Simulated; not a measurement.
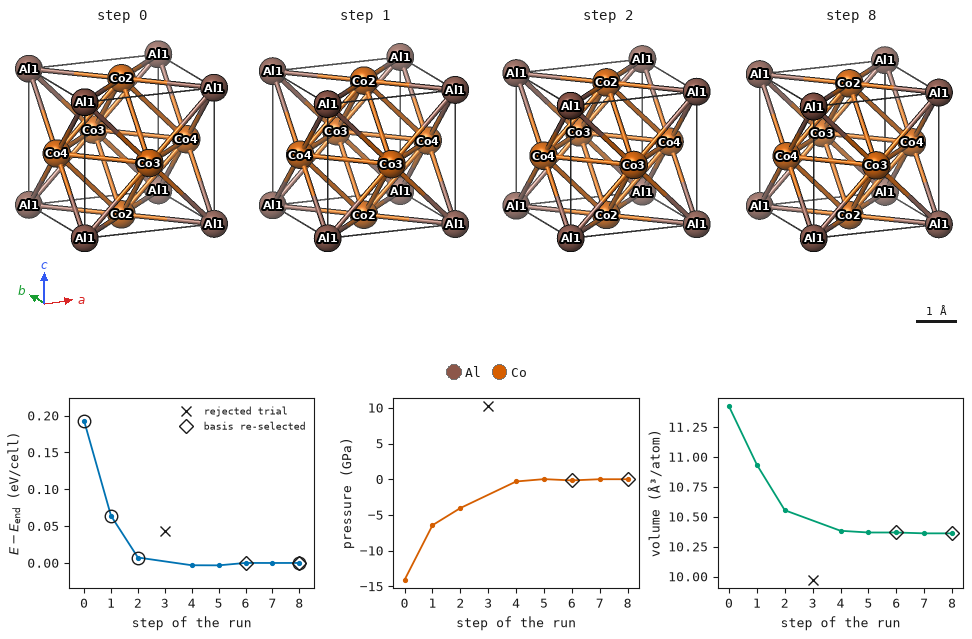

Frames of a relaxation of solid AlCo₃ (set up in Pm-3m), marked on the history of the run. Style: ball-and-stick. Shown: the cell of the calculation, slightly off an axis.

Case: relaxed functional: LDA.

Method: DFT LDA, scalar-relativistic, plane waves, PAW. Settings: plane-wave cutoff 420 eV; k-point mesh 12 × 12 × 12; occupations gaussian; smearing width 0.1 eV; collinear spin; cell and atoms relaxed; force threshold 0.01 eV/Å; at most 60 steps.

Question: What happens along the run?

Answer: No atom moves by more than 0.005 Å relative to the cell. Cell: a = b = c 3.575 → 3.461 Å (−3.2 %). Volume −9.3 %. Near-neighbour distances that change, for instance: Al1–Co2 2.528 → 2.447 Å, Co2–Co3 2.528 → 2.447 Å. The space group stays Pm-3m (No. 221). Over 5 accepted moves (8 points after the start) the energy falls by 0.193 eV per cell of the calculation. All forces vanish by symmetry, so only the cell relaxes. The pressure goes from −14.08 to 0.00 GPa. The line search rejected the trial step at point 3 of the run, counted from 0. The SCF was repeated twice at an unchanged geometry on a basis and grid sized afresh for the cell, which shifted the energy by 3.3 meV per cell of the calculation at most. Energy changes below include the shifts from bases selected anew. From step 0 to 1: volume −4.3 %, energy −0.129 eV per cell of the calculation. From step 1 to 2: volume −3.5 %, energy −56.6 meV per cell of the calculation. From step 2 to 8: volume −1.8 %, energy −7.4 meV per cell of the calculation.

Cost: the LDA cell relaxation behind this (4 atoms in its input) took 6.5 min (wall time) on one thread of Intel Xeon at 2.5 GHz (Skylake/Cascade Lake), with a peak memory of 0.52 GiB. The command was `dft run input.yaml --threads 1 --pin off --max-ram 2560MiB --backend cpu --events-out ev --progress --plain --runs-dir out`. The host was shared, so the time is rough. The program was a development build.
